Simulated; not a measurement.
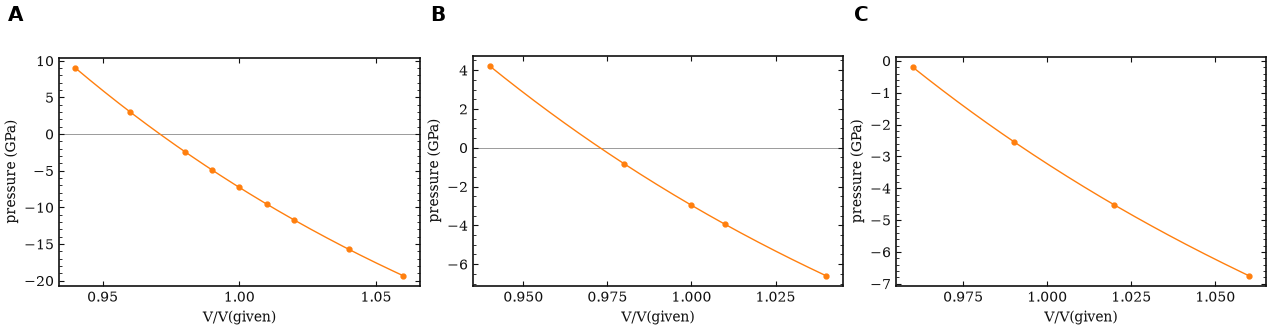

Each panel shows the pressure against V/V(given) for one of these solids: LaP, Fm-3m (No. 225), 27.3 Å³/atom; MgF₂, P4_2/mnm (No. 136), 10.7 Å³/atom; ZrB₂, P6/mmm (No. 191), 10.2 Å³/atom.

Method: periodic Kohn-Sham DFT of a crystal at fixed atoms, scaled to the stated factor times the given cell; pressure positive in compression, energy less spherical unpolarised free atoms. Level: LDA.

Match the panels to the solids.

Answer. A is ZrB₂ (pressure from −19.3 GPa to 9.0 GPa); B is MgF₂ (pressure from −6.6 GPa to 4.2 GPa); C is LaP (pressure from −6.748 GPa to −0.199 GPa).

For LaP, limits of the calculation: PAW files made with PBE; no spin-orbit coupling on heavy atoms; the volumes run don't bracket the minimum of the energy, so any equilibrium value is extrapolated.

For MgF₂, limits of the calculation: the atomic fractions, and in a volume scan the shape, are frozen while scaling, which makes layered, chain and framework solids too stiff.

For ZrB₂, limits of the calculation: PAW files made with PBE; no gap: field gradients move with the k mesh; the atomic fractions, and in a volume scan the shape, are frozen while scaling, which makes layered, chain and framework solids too stiff.

Time and hardware: 18 timed runs behind this (inputs of 2 to 6 atoms) took 3.3 to 30 s of wall time each (median 5.7 s), on 1 to 2 threads of Arm Neoverse N1 or Arm Neoverse V2. Launch command of the longest: `dft run input.yaml --threads 1 --pin off --max-ram 6144MiB --backend cpu --events-out ev --progress --plain --runs-dir out`. The hosts were shared, and the program was a development build.
